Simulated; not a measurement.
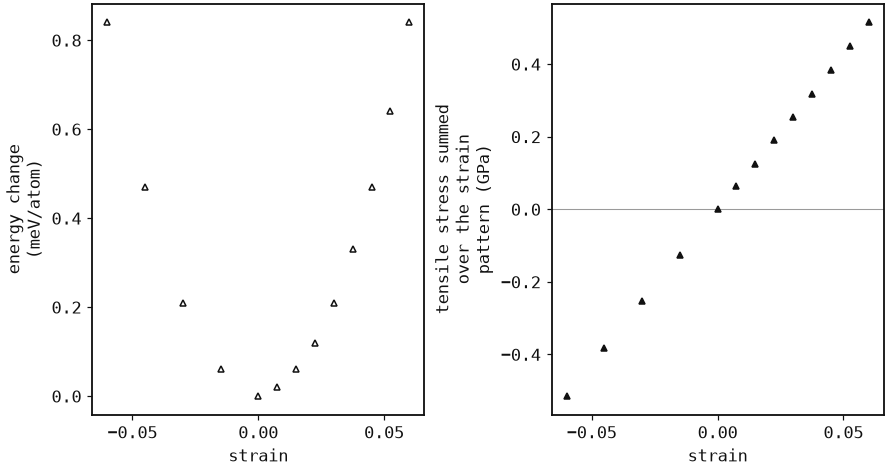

Figure. Energy change and tensile stress summed over the strain pattern against strain for C, space group Fmmm (No. 69).

The points at strain −0.045, −0.015, 0.03 and 0.06 follow from computed ones by symmetry.

The energy change is 0.84 meV/atom at strain −0.0600 and 0.84 meV/atom at 0.0600; the lowest computed point is at strain 0.0000 (0.00 meV/atom), and no other minimum shows. The tensile stress summed over the strain pattern rises from −0.515 GPa at strain −0.0600 to 0.515 GPa at 0.0600, and changes sign near 0.000. The slope of stress against strain at the start, which at zero pressure is the clamped-ion constant C55, is 8.4 GPa. The tensile stress at start is 0 GPa.

How it was computed, with an electronic-structure code: homogeneous strain of a crystal along one Voigt pattern with engineering shear, fractional coordinates fixed, by plane-wave density functional theory with PAW datasets, free energies less that of the undisturbed cell; scalar-relativistic. Level: LDA, no spin polarisation.

| setting | value |
| --- | --- |
| wave cutoff | 420 eV |
| k mesh | 16×16×16 |
| occupations | Gaussian |
| smearing width | 0.03 eV |
| k shift | (0, 0, 0) (mesh steps) |
| start | relaxed |
| strain pattern | (0, 0, 0, 0, 1, 0) (xx yy zz yz xz xy with engineering shear) |

The given structure:
```xyz
2
Lattice="0.0000 2.1167 3.3597 1.2228 0.0000 3.3597 1.2228 2.1167 0.0000" Properties=species:S:1:pos:R:3 pbc="T T T"
C     1.2228    0.7057    3.3597
C     1.2228    3.5276    3.3597
```

Cost: 8 of the runs behind this (LDA single point; inputs of 2 atoms) took 7.1 to 8.6 s of wall time each (median 8.6 s), on one thread of Arm Neoverse V2. Launch command: `dft run input.yaml --threads 1 --pin off --max-ram 2560MiB --backend cpu --events-out ev --progress --plain --runs-dir out`. The hosts were shared, and the program was a development build.
